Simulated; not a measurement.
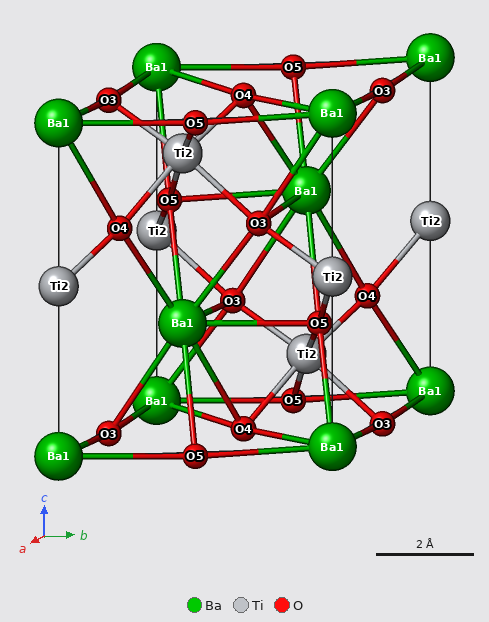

**Figure 1.** The structure as given in the input (ball-and-stick view of the cell 3 times as large as that of the calculation, set on its symmetry axes, seen slightly off an axis; atoms are numbered from 1 in the order of the input).

Band-structure calculation, with input and output: BaTiO$_{3}$

The run: band-structure calculation of BaTiO$_{3}$ (R3m, 5 atoms in the cell). Method and program: DFT PBE+U, scalar-relativistic, plane waves, PAW, Ueff = 4 eV on Ti d, no spin polarisation.

The structure derives from an entry of the Crystallography Open Database. Figures and captions count atoms from 1; the log counts them from 0 in places.

What the program printed
```
Ba: projections on atomic orbitals take those of the free atom [Kr 4d10] 5s2 5p6 6s2, of charge +0.00 (hamiltonian.pseudopotentials.projection_atoms); the dataset's partial waves leave at most 9.7e-6 of an orbital's norm unspanned inside its sphere
Ti: projections on atomic orbitals take those of the free atom [Ne] 3s2 3p6 3d2 4s2, of charge +0.00 (hamiltonian.pseudopotentials.projection_atoms); the dataset's partial waves leave at most 4.1e-7 of an orbital's norm unspanned inside its sphere
O: projections on atomic orbitals take those of the free atom [He] 2s2 2p4, of charge +0.00 (hamiltonian.pseudopotentials.projection_atoms); the dataset's partial waves leave at most 1.9e-8 of an orbital's norm unspanned inside its sphere
scf.n_extra_bands = 12 over 20 filled bands (N_el = 40.0): the run solves 32 bands
Engine: dft, x86_64-unknown-linux-gnu
Pseudopotentials: kind: paw
Pseudopotential: Ba, paw, valence charge 10, recommended cutoff 420 eV (normal), Ba.paw
Pseudopotential: Ti, paw, valence charge 12, recommended cutoff 420 eV (normal), Ti.paw
Pseudopotential: O, paw, valence charge 6, recommended cutoff 420 eV (normal), O.paw
Functional definition: PBE
  parameter kappa = 0.804
  parameter beta = 0.06672455060314922
  exchange = pbe_x(kappa = kappa, mu = beta*pi^2/3)
  correlation = pbe_c(beta = beta)
Crystal: 5 atoms, lattice volume = 66.493 Å³
Basis set: ecut = 420 eV, 1309 PW (Γ), exchange–correlation on 60×60×60 points (8 copies of the dense FFT grid, shifted against one another)
Bands: 32, of which v1, the nominal top of the filled ones, is band 20 counted from 1 (19 counted from 0)
Symmetry: 6 space group operations
Space group: R3m (ITA 160), of the structure as read, at distance tolerance 4.1e-5 Å
k-points: 32 of 216 (time reversal used)
Non-local potential: Ba, projectors of the file, l = 0: 3, l = 1: 2, l = 2: 2, l = 3: 2
Non-local potential: Ti, projectors of the file, l = 0: 3, l = 1: 2, l = 2: 3, l = 3: 1
Non-local potential: O, projectors of the file, l = 0: 2, l = 1: 2, l = 2: 1
PAW form: soft (Blöchl's): semilocal exchange-correlation on the pseudo side does not see the compensation charge
PAW one-centre angular grid: Ba, 194 points (default); XC on 64 Gauss nodes
PAW one-centre angular grid: Ti, 590 points (default); XC on 64 Gauss nodes
PAW one-centre angular grid: O, 110 points (default); XC on 64 Gauss nodes
Initial density: superposition of atomic densities (chi_scale 0.1, normalization cell, long waves kept (reshape's long-wave potential 0.00 eV rms))
Initial wavefunctions: pseudopotential atomic-orbital guess
Functional: x = pbe(κ = 0.804, μ = 0.2195149727645171), c = pbe(β = 0.06672455060314922)
SCF iter   1: F=—  HF=-10156.830131 eV  |F-HF|=—  |Δ(HF+E_count)|=         —  Δρ=5.88e-2  dr2=3.31e0  ethr=3.10e-3  ⟨swp⟩=7.7  Hψ=5888  notcnv=0  defer=12
preconditioner: auto → Resta (q_TF=auto, 2.507 Å⁻¹)  ε∞=4.4  [insulator: Δε(μ)=3.669 eV  Ē_g=13.556 eV  σ=0.020 eV  W_gap=1.00  n_scr=18 (ndim 8)  ℏωp=24.9 eV  f_vac=0.000  D(μ)=0.00/eV (n_scr^D=0)  ε∞_Penn≈4.4]
SCF iter   2: F=—  HF=-10156.201468 eV  |F-HF|=—  |Δ(HF+E_count)|=   6.29e-1  Δρ=3.24e-2  dr2=6.06e-1  ethr=3.10e-3  ⟨swp⟩=3.1  Hψ=2215  notcnv=0  defer=193
SCF iter   3: F=—  HF=-10156.139944 eV  |F-HF|=—  |Δ(HF+E_count)|=   6.15e-2  Δρ=1.53e-2  dr2=2.02e-1  ethr=1.51e-3  ⟨swp⟩=2.4  Hψ=1369  notcnv=0  defer=193
SCF iter   4: F=—  HF=-10156.129587 eV  |F-HF|=—  |Δ(HF+E_count)|=   1.04e-2  Δρ=7.09e-3  dr2=2.91e-2  ethr=5.05e-4  ⟨swp⟩=2.6  Hψ=1397  notcnv=0  defer=193
SCF iter   5: F=—  HF=-10156.130871 eV  |F-HF|=—  |Δ(HF+E_count)|=   1.28e-3  Δρ=1.49e-3  dr2=1.25e-3  ethr=7.27e-5  ⟨swp⟩=2.8  Hψ=1825  notcnv=0  defer=200
SCF iter   6: F=—  HF=-10156.131644 eV  |F-HF|=—  |Δ(HF+E_count)|=   7.74e-4  Δρ=3.14e-4  dr2=6.14e-5  ethr=3.13e-6  ⟨swp⟩=2.0  Hψ=1464  notcnv=0  defer=200
SCF iter   7: F=—  HF=-10156.131693 eV  |F-HF|=—  |Δ(HF+E_count)|=   4.87e-5  Δρ=5.68e-5  dr2=1.82e-6  ethr=1.54e-7  ⟨swp⟩=2.1  Hψ=1487  notcnv=0  defer=200
SCF iter   8: F=—  HF=-10156.131695 eV  |F-HF|=—  |Δ(HF+E_count)|=   2.32e-6  Δρ=1.04e-5  dr2=1.03e-7  ethr=4.55e-9  ⟨swp⟩=2.1  Hψ=1342  notcnv=0  defer=200
SCF iter   9: F=-10156.131696 eV  HF=-10156.131696 eV  |F-HF|=5.15e-10  |Δ(HF+E_count)|=   8.77e-8  Δρ=2.74e-6  dr2=4.16e-9  ethr=2.50e-10  ⟨swp⟩=13.3  Hψ=6238  notcnv=0
SCF 1 converged in 9 iterations: F = -10156.131696 eV  dr2 = 4.16e-9
  greatest PAW one-centre occupation: 0.999 electrons in one spin orbital (limit 2), on the Ti atom at site 1 (counted from 0), in its partial waves of l = 0
```

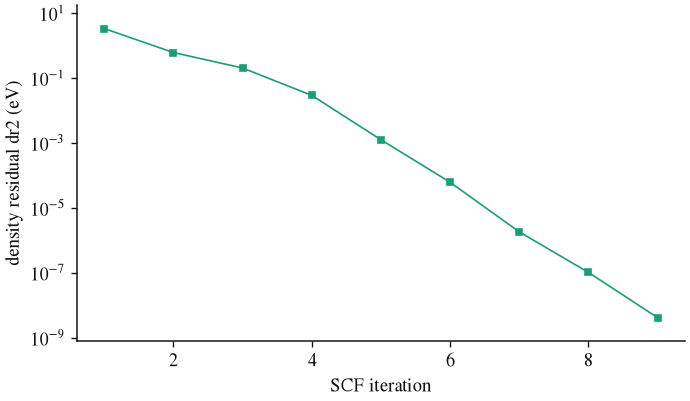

**Figure 2.** Convergence of the self-consistent field: density residual dr2 against the SCF iteration. The residual falls at every step.

```
NSCF: frozen V_eff on 101 k-points
NSCF: frozen V_eff on 85 k-points
SCF converged after 9 iterations
Free energy (F): -10156.131696 eV
Harris-Foulkes:  -10156.131696 eV  (|F-HF|=5.15e-10)
Internal energy: -10156.131696 eV  (E = F + TS)
E sigma→0 (E₀):  -10156.131696 eV
Fermi energy:    11.253106 eV
--- Per-component energies (eV) ---
  E_band       = -162.450496
  E_kinetic    = 967.719342
  E_local      = -2151.029939  (includes V_loc(G=0)·N_el)
  E_nonlocal   = 202.148838
  E_hartree    = 834.789020
  E_xc         = -491.097954
  E_vxc        = -545.574214  (∫ρ·V_xc dr)
  E_hubbard    = 3.374720  (on-site DFT+U / exact-exchange correction)
  E_vhub       = 2.354431  (the Hubbard potential's part of the band-sum identity)
  E_paw        = -6743.676788  (= ΣΔE_a)
  E_vpaw       = -307.653285  (= ΣTr[D̂ρ^β])
  E_aug_tail   = 0.007419  (compensation charges beyond the density's cutoff)
  E_ewald      = -2778.366354
  E_smearing   = -0.000000  (= −TS)
  E_closure    = 0.000000  (closes the sum)
  Σ components = -10156.131696   (vs F -10156.131696, Δ=0.00e0)
--- Forces (eV/Å), atoms counted from 1 ---
  atom   1  Ba    -0.00000000    -0.00000000     0.00004346
  atom   2  Ti     0.00000000     0.00000000    -0.00019617
  atom   3  O      0.00000000    -0.00015883     0.00004423
  atom   4  O     -0.00013755     0.00007942     0.00004423
  atom   5  O      0.00013755     0.00007942     0.00004423
  max |Σ_I F_I| component: 2.00e-5 eV/Å
--- Stress (GPa, compression-positive) ---
        0.007045       0.000000      -0.000000
        0.000000       0.007045       0.000000
       -0.000000       0.000000       0.005223
  P = ⅓ Tr σ = 0.0064 GPa (0.064 kbar)
--- Band table (eV; the first three rows and the last of 32) ---
  k-point 0: bands = ["-47.6032", "-23.7950", "-23.7839", "-23.7839", "-14.8466", "-6.8461", "-6.0697", "-6.0697", "-0.0306", "-0.0301", "-0.0301", "7.5888", "7.5888", "7.5909", "8.7067", "8.7067", "8.8845", "9.4882", "9.5427", "9.5427", "12.5759", "12.5759", "12.6895", "13.9204", "13.9204", "15.0398", "15.0398", "16.8841", "18.2833", "18.2850", "18.2850", "20.8843"]
  k-point 1: bands = ["-47.6030", "-23.7998", "-23.7878", "-23.7835", "-14.8222", "-6.8533", "-6.0699", "-6.0632", "0.0085", "0.0095", "0.0589", "7.1738", "7.5296", "7.5401", "8.4781", "8.4982", "8.7262", "9.0409", "9.4210", "9.4664", "12.6119", "12.8718", "12.9013", "13.9279", "14.5230", "15.4892", "15.5153", "17.5293", "18.2289", "18.5633", "18.5676", "20.8663"]
  k-point 2: bands = ["-47.6024", "-23.8163", "-23.7891", "-23.7827", "-14.7726", "-6.9252", "-6.0501", "-6.0016", "0.0883", "0.0926", "0.2338", "6.4180", "7.3475", "7.3607", "8.1491", "8.1735", "8.4400", "8.5286", "9.1681", "9.1902", "12.6680", "13.4424", "13.5062", "13.9344", "15.2778", "16.4265", "16.6345", "18.1169", "18.9329", "19.1289", "19.2979", "20.6198"]
  k-point 31: bands = ["-47.6014", "-23.8278", "-23.8169", "-23.8169", "-14.6234", "-6.0019", "-5.9906", "-5.9906", "-0.6265", "-0.6265", "-0.6189", "5.4744", "6.3541", "6.3541", "7.7214", "7.7214", "7.7478", "9.9128", "9.9128", "9.9304", "14.1933", "14.2927", "14.2927", "16.3616", "16.3616", "16.5662", "17.4515", "17.4515", "20.0301", "20.0301", "20.5510", "20.5558"]
Occupation matrices written to [file]
--- Löwdin populations: 5 sites ---
  site symbol       q [e]
     0     Ba      8.2352
     1     Ti     10.6284
     2      O      6.9207
     3      O      6.9207
     4      O      6.9207
  spilling = 0.009357 (of n_electrons = 40.000000)
--- Bader charges: 5 sites ---
  site symbol  charge [e]  shift [e]
     0     Ba      1.5370     0.0000
     1     Ti      2.3266     0.0033
     2      O     -1.2879     0.0011
     3      O     -1.2879     0.0011
     4      O     -1.2879     0.0011
  estimated error of the sums over rays = 4.9e-4 e
```

File bader_charges.tsv
```
# site	symbol	x_ang	y_ang	z_ang	partial_charge_e	electrons	volume_ang3	relative_density_drop	shared_charge_e	partial_wave_shift_e
# quadrature_error_electrons = 4.9e-4
0	Ba	0.0000	0.0000	0.0189	1.53702	54.46298	20.96	-	1.53702	0.00000
1	Ti	0.0000	0.0000	3.6092	2.32656	19.67344	7.24	-	2.32656	0.00334
2	O	0.0000	-1.6258	4.6058	-1.28786	9.28786	12.76	-	-1.28786	0.00111
3	O	-1.4080	0.8129	4.6058	-1.28786	9.28786	12.76	-	-1.28786	0.00111
4	O	1.4080	0.8129	4.6058	-1.28786	9.28786	12.76	-	-1.28786	0.00111
```

File populations.tsv
```
# site	symbol	l	j	q
# orbitals = lowdin
# n_electrons = 40.000000
# spilling = 0.009357
# projection_atom_Ba: [Kr 4d10] 5s2 5p6 6s2
# projection_atom_Ti: [Ne] 3s2 3p6 3d2 4s2
# projection_atom_O: [He] 2s2 2p4
0	Ba	0_5S	-	1.932266
0	Ba	0_6S	-	0.350701
0	Ba	1_5P	-	5.952214
1	Ti	0_3S	-	1.916664
1	Ti	0_4S	-	0.504660
1	Ti	1_3P	-	5.985427
1	Ti	2_3D	-	2.221641
2	O	0_2S	-	1.805781
2	O	1_2P	-	5.114933
3	O	0_2S	-	1.805781
3	O	1_2P	-	5.114933
4	O	0_2S	-	1.805781
4	O	1_2P	-	5.114933
```

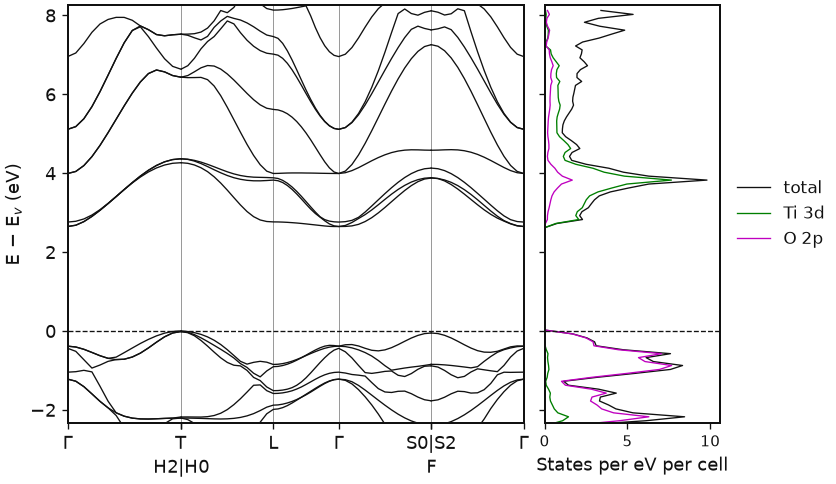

**Figure 3.** Band structure along Γ–T–H2|H0–L–Γ–S0|S2–F–Γ and density of states (projected on Löwdin-orthogonalised atomic shells), with energies from the valence-band top. There is a gap of 2.65 eV on this path, indirect, from T to Γ.

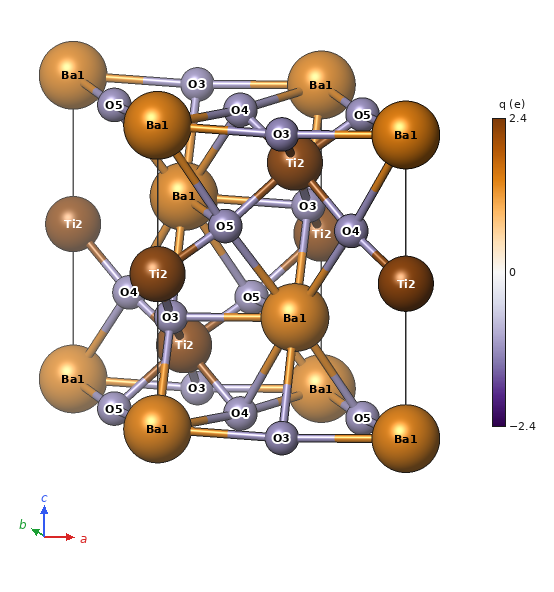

**Figure 4.** Bader charges, as the colour of each atom (ball-and-stick view of the cell 3 times as large as that of the calculation, set on its symmetry axes, seen slightly off an axis; atoms are numbered from 1 in the order of the input). By element: Ba +1.54, Ti +2.33 and O −1.29 e.

This output came from the following input.

Input
```yaml
crystal:
  lattice:
    - [2.8603720825, 1.6514365918, 2.3460535864]
    - [-2.8603720825, 1.6514365918, 2.3460535864]
    - [0.0, -3.3028731837, 2.3460535864]
  atoms:
    - { symbol: Ba, position: [0.0026800193, 0.0026800193, 0.0026800193] }
    - { symbol: Ti, position: [0.5127992506, 0.5127992506, 0.5127992506] }
    - { symbol: O, position: [0.4903227043, 0.4903227043, 0.9825753215] }
    - { symbol: O, position: [0.4903227043, 0.9825753215, 0.4903227043] }
    - { symbol: O, position: [0.9825753215, 0.4903227043, 0.4903227043] }
basis:
  ecutwfc: 420
kpoints:
  mp_grid: { grid: [6, 6, 6] }
  band_path:
    path:
      - [[0.0, 0.0, 0.0], [0.5, 0.5, 0.5], [0.50299674, 0.49700326, 0.5]]
      - [[0.5, -0.49700326, 0.49700326], [0.5, 0.0, 0.0], [0.0, 0.0, 0.0], [0.49850163, -0.49850163, 0.0]]
      - [[0.50149837, 0.0, 0.49850163], [0.5, 0.0, 0.5], [0.0, 0.0, 0.0]]
    npoints: 14
hamiltonian:
  xc: pbe
  hubbard: { sites: [{ species: Ti, l: d, u_eff: 4.0 }] }
scf:
  occupations: { method: gaussian, width: 0.02 }
  n_extra_bands: 12
output:
  forces: true
  stress: true
  eigenvalues: true
  populations: true
  dos: { projected: true, de: 0.02, nscf_kmesh: { grid: [9, 9, 9] } }
  bader: true
```

Run as:
```bash
dft run input.yaml --threads 1 --pin off --max-ram 2560MiB --backend cpu --events-out ev --progress --plain --runs-dir out
```

Key numbers

| quantity | value |
| --- | --- |
| outcome | converged |
| space group (tolerance 0.01 Å) | R3m (160) |
| electrons treated | 40 |
| free energy | −10156.1317 eV |
| Fermi energy | 11.253 eV |
| gap on the k-point mesh | 2.65 eV |
| gap on the band path | 2.65 eV |
| pressure | 0.01 GPa |
| largest force (length of the vector) | under 0.001 eV/Å |
| hardware | 1 thread of an x86-64 CPU, shared host |
| wall time | 46 s |
| peak memory | 0.52 GiB |
